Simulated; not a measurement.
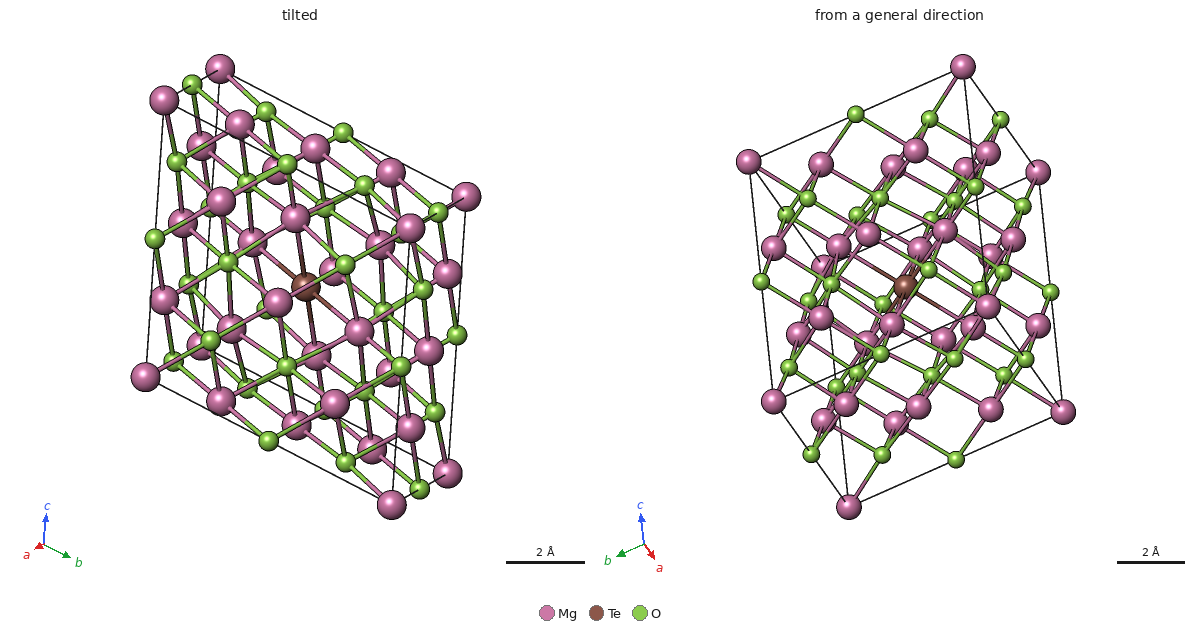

Crystal structure, ball-and-stick style, seen slightly off an axis and from a general direction. The supercell is drawn as a box. The host is MgO, in a cell of 32 sites, and the cell is neutral.

### Name the defect and give its surroundings.

Tellurium on an oxygen site (a substitutional impurity). It is bonded to six Mg in an octahedral arrangement at about 2.4 Å.

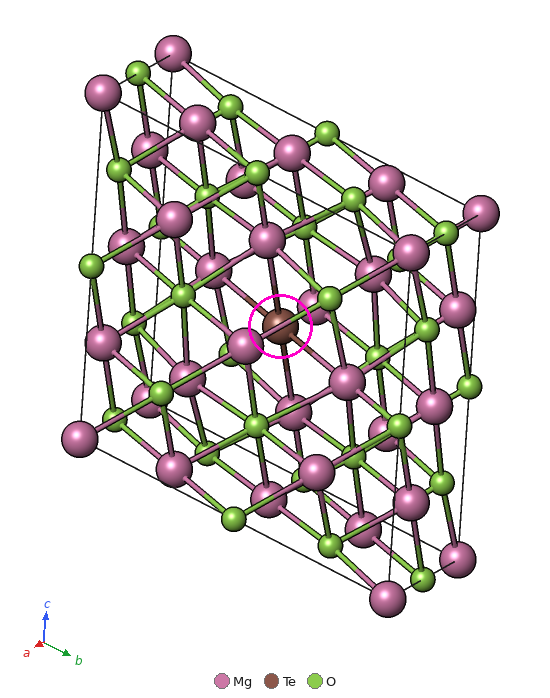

The same cell with a ring at the defect's site.

The atoms were relaxed in the host's cell with DFT PBEsol, scalar-relativistic, plane waves, PAW.

Timing: the PBEsol relaxation behind this (32 atoms in its input) took 7.9 s (wall time) on 8 threads of Arm Neoverse V1, with a peak memory of 0.8 GiB. The machine was shared, and the program was a development build.
